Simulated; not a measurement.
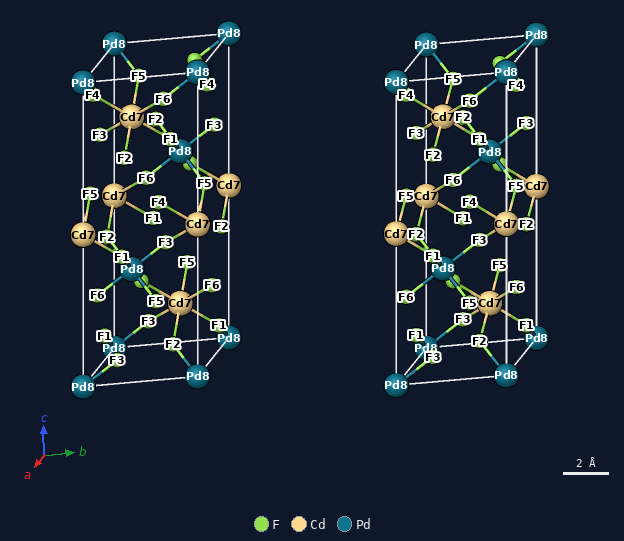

Two geometries of solid CdPdF6 (set up in R-3), drawn at one scale. One is the start of a relaxation, the other its converged end. A ball-and-stick model of the conventional cell (3 times the calculation's cell), seen slightly off an axis. Lengths and directions refer to the drawn axes.

These are results of an electronic-structure code, DFT, PAW plane waves, PBE, not measurements. Set-up: plane-wave cutoff 420 eV; k-point mesh 4 × 4 × 4; occupations fermi dirac; smearing width 0.1 eV; no spin polarisation; cell and atoms relaxed; at most 40 steps.

Which of the two is the end point?

Answer. The left one is the relaxed one. The energy falls by 180 meV per atom in 11 accepted moves (15 points after the start). The largest force component goes from 2 to 0.0024 eV/Å. The pressure goes from 0.30 to 0.01 GPa. At 4 points the geometry stayed and the basis and grid were re-selected for the new cell (energy shift of 4.5 meV per atom at most each time). The largest moves relative to the cell, 0.20 Å, are those of F1, F2, F3, F4, F5 and F6. F6 goes roughly along [−1 3 1]. Cd and Pd stay in place. The drawn cell changes as follows: a = b 5.103 → 5.304 Å (+3.9 %), c 14.456 → 14.502 Å (+0.3 %); the volume changes by +8.4 %. Near-neighbour distances that change, for instance: F1–Cd7 2.088 → 2.261 Å, F1–Pd8 2.080 → 1.940 Å. Among the angles between lasting bonds that change: Cd7–F5–Pd8 131.9° → 136.4°. The space group stays R-3 (No. 148).

Time and hardware: the run behind this (8 atoms in its input) took 2.3 min (wall time) on one thread of Arm Neoverse N1, with a peak memory of 0.41 GiB. The command was `dft run input.yaml --threads 1 --pin off --max-ram 2560MiB --backend cpu --events-out ev --progress --plain --runs-dir out`. The host was shared with other jobs. The program was a development build.
